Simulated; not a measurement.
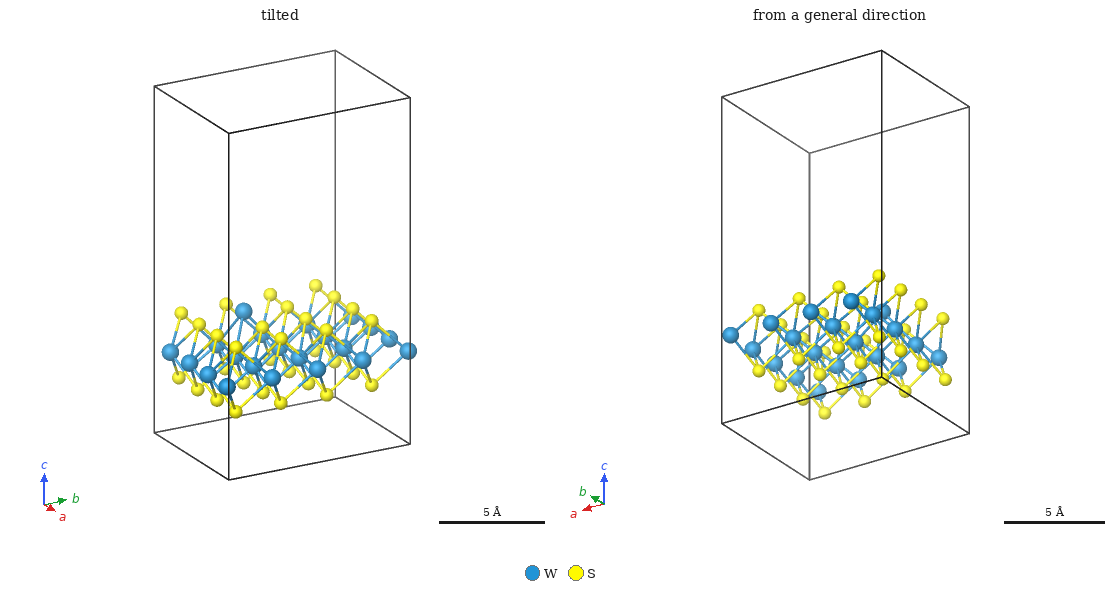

The crystal in a ball-and-stick representation, seen slightly off an axis and from a general direction. The edges of the supercell are marked. The host is WS2, in a cell of 48 sites, and the cell is neutral.

How does this supercell depart from the perfect host?

Answer. Tungsten on a sulfur site (an antisite). It is bonded to three W in a trigonal pyramidal arrangement at about 2.6 Å. Some metal-metal contacts may not be counted.

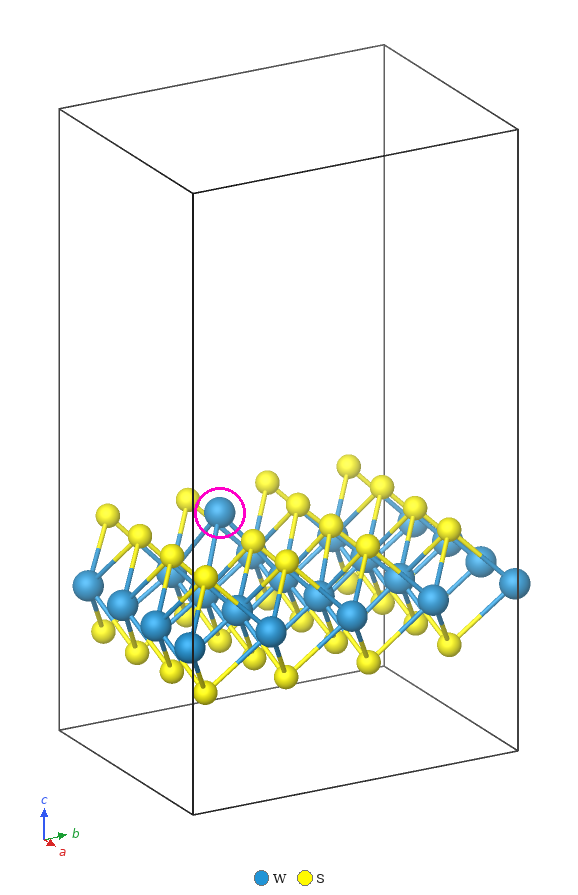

The same cell with a ring at the defect's site.

The atoms were relaxed in the host's cell with DFT PBE+D3(BJ), scalar-relativistic, plane waves, PAW.
